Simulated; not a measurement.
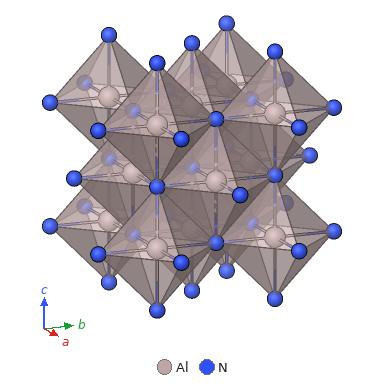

System: AlN, space group Fm-3m (No. 225). The picture shows the conventional cell.

Structure:
```yaml
crystal:
  lattice:
    - [0.00000, 2.01766, 2.01766]
    - [2.01766, 0.00000, 2.01766]
    - [2.01766, 2.01766, 0.00000]
  atoms:
    - { symbol: Al, position: [0.00000, 0.00000, 0.00000] }
    - { symbol: N, position: [0.50000, 0.50000, 0.50000] }
```

One of the inputs:
```
crystal:
  lattice:
    - [0.0, 2.0176568274, 2.0176568274]
    - [2.0176568274, 0.0, 2.0176568274]
    - [2.0176568274, 2.0176568274, 0.0]
  atoms:
    - { symbol: Al, position: [0.0, 0.0, 0.0] }
    - { symbol: "N", position: [0.5, 0.5, 0.5] }
basis:
  ecutwfc: 420
  ecutrho_ratio: 4
kpoints:
  mp_grid: { grid: [10, 10, 10] }
hamiltonian:
  xc: pbe
  dispersion: d3bj
scf:
  occupations: { method: gaussian, width: 0.05 }
output:
  forces: true
  stress: true
  eigenvalues: true
```

Command:
```bash
dft run input.yaml --threads 4 --pin off --max-ram 8192MiB --backend cpu --events-out ev --progress --plain --runs-dir out
```

How it was computed, with an electronic-structure code: plane-wave density functional theory, PAW datasets, Gaussian smearing 0.05 eV: equation of state, the given zero-pressure cell scaled in volume with shape and atoms relaxed (as far as symmetry leaves them free). Level: PBE with D3(BJ), no spin polarisation. The state reached is without moments.

```tsv
setting	value
exact exchange fraction	0
fraction rule	fixed
exchange screening	0 1/Å
wave cutoff	420 eV
k mesh	10×10×10
```

V(given) is 8.21 Å³/atom.

What does the calculation give for the energy above the given cell and pressure against V/V(given)? The V/V(given) takes the values 0.96, 0.98, 1.00, 1.02, 1.04.

The energy above the given cell is 11.59 meV/atom at V/V(given) 0.96 and 10.13 meV/atom at 1.04; the lowest computed point is at V/V(given) 1.00 (0.00 meV/atom), and no other minimum shows among the points. The pressure falls from 11.73 GPa at V/V(given) 0.96 to −9.61 GPa at 1.04, and changes sign near 1.00. The bulk modulus is 264 GPa. The bulk modulus pressure slope is 4.34.

```json
{"V/V(given)": "0.96", "energy above the given cell (meV/atom)": "11.59", "pressure (GPa)": "11.73"}
{"V/V(given)": "0.98", "energy above the given cell (meV/atom)": "2.81", "pressure (GPa)": "5.57"}
{"V/V(given)": "1.00", "energy above the given cell (meV/atom)": "0.00", "pressure (GPa)": "0.00"}
{"V/V(given)": "1.02", "energy above the given cell (meV/atom)": "2.66", "pressure (GPa)": "-5.04"}
{"V/V(given)": "1.04", "energy above the given cell (meV/atom)": "10.13", "pressure (GPa)": "-9.61"}
```

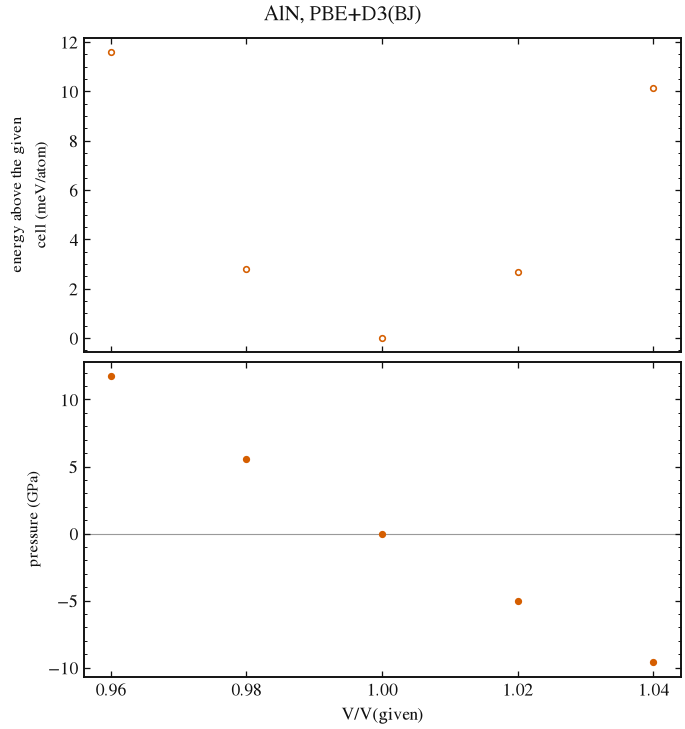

Time and hardware: 5 of the runs behind this (inputs of 2 atoms) took 0.24 to 0.25 s of wall time each (median 0.24 s), on 4 threads of Arm Neoverse V2. The hosts were shared, and the program was a development build.
